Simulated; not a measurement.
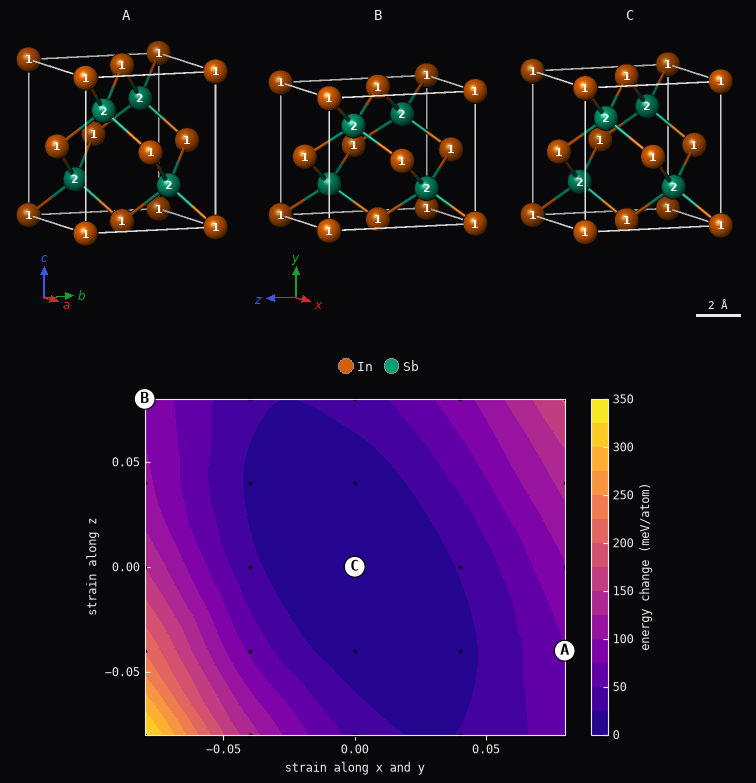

Energy scan for solid InSb (F-43m), in which the cell is strained equally along x and y and separately along z, with the atoms kept at their fractional coordinates. x, y and z are the Cartesian axes of the input. The map is interpolated between the computed points (dots). The lettered frames are marked on it. Style: ball-and-stick. Shown: the conventional cell (4 times the calculation's cell), slightly off an axis. Lengths and directions refer to the drawn axes.

Computed with DFT PBE, scalar-relativistic, plane waves, PAW. (plane-wave cutoff 420 eV; k-point mesh 16 × 16 × 16; occupations gaussian; smearing width 0.15 eV; no spin polarisation). Energies (free energies at the smearing named) are counted from the relaxed crystal.

### Where is the lowest point of the map, and what else does it tell?

In pairs of (strain along x and y; strain along z): the lowest computed point lies at (0.000, 0.000) (0 meV/atom), the highest at (−0.080, −0.080) (333 meV/atom). The valley is tilted: raising the in-plane strain is made harder by raising the strain along z. Over the ranges scanned the energy rises more along the first axis, the in-plane strain. The pressure runs from −4.8 GPa at (0.080, 0.080) to 16.8 GPa at (−0.080, −0.080). The frames lie at A (0.080, −0.040): 74 meV/atom, B (−0.080, 0.080): 93 meV/atom, C (0.000, 0.000): 0 meV/atom.

Run times: 24 of the runs behind this (PBE single point; inputs of 2 atoms) took 5.1 to 29 s of wall time each (median 16 s), on 2 threads of Arm Neoverse V2. Launch command: `dft run input.yaml --threads 2 --pin off --max-ram 5120MiB --backend cpu --events-out ev --progress --plain --runs-dir out`. The hosts were shared, so the times are rough. The program was a development build.
